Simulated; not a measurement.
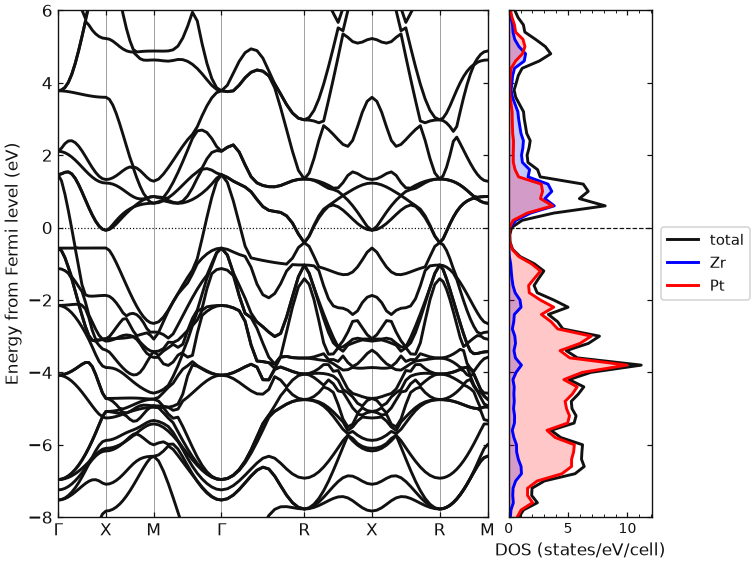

Band structure and density of states. Energies are counted from the Fermi level. The path runs straight from each named point to the next. The partial curves are projected on atomic shells.

**Which Bravais lattice do the labels of the path belong to?**

A simple cubic lattice: the path Γ–X–M–Γ–R–X–R–M runs through the special points of its Brillouin zone.

System: ZrPt3, space group Pm-3m (No. 221), 4 atoms in the cell.

```xyz
4
Lattice="3.9900 0.0000 0.0000 0.0000 3.9900 0.0000 0.0000 0.0000 3.9900" Properties=species:S:1:pos:R:3 pbc="T T T"
Zr    0.0000    0.0000    0.0000
Pt    0.0000    1.9950    1.9950
Pt    1.9950    0.0000    1.9950
Pt    1.9950    1.9950    0.0000
```

Computed with an electronic-structure code: DFT, LDA, all-electron LAPW, scalar-relativistic, no spin polarisation, 9×9×9 k mesh, Fermi-Dirac smearing of 0.08 eV.

**Does this material conduct, going by its bands?**

A metal: 3 bands cross the Fermi level along this path.

**What is the density of states at the Fermi level?**

The density of states at the Fermi level isn't well fixed here: it changes fast, and within 0.3 eV it runs from 0.097 to 2.5 per eV and cell.

**On which lines of the path do bands cross the Fermi level?**

Bands cross the Fermi level on every line of the path.

Spin-orbit coupling is left out, which matters for Pt.

Time and hardware: the run behind this (4 atoms in its input) needed 3.9 min (wall time) on one thread of Arm Neoverse V1, with a peak memory of 0.71 GiB. Command: `dft run input.yaml --threads 1 --pin off --max-ram 4096MiB --backend cpu --events-out ev --progress --plain --runs-dir out`. The host was shared, so the time is rough. The program was a development build.
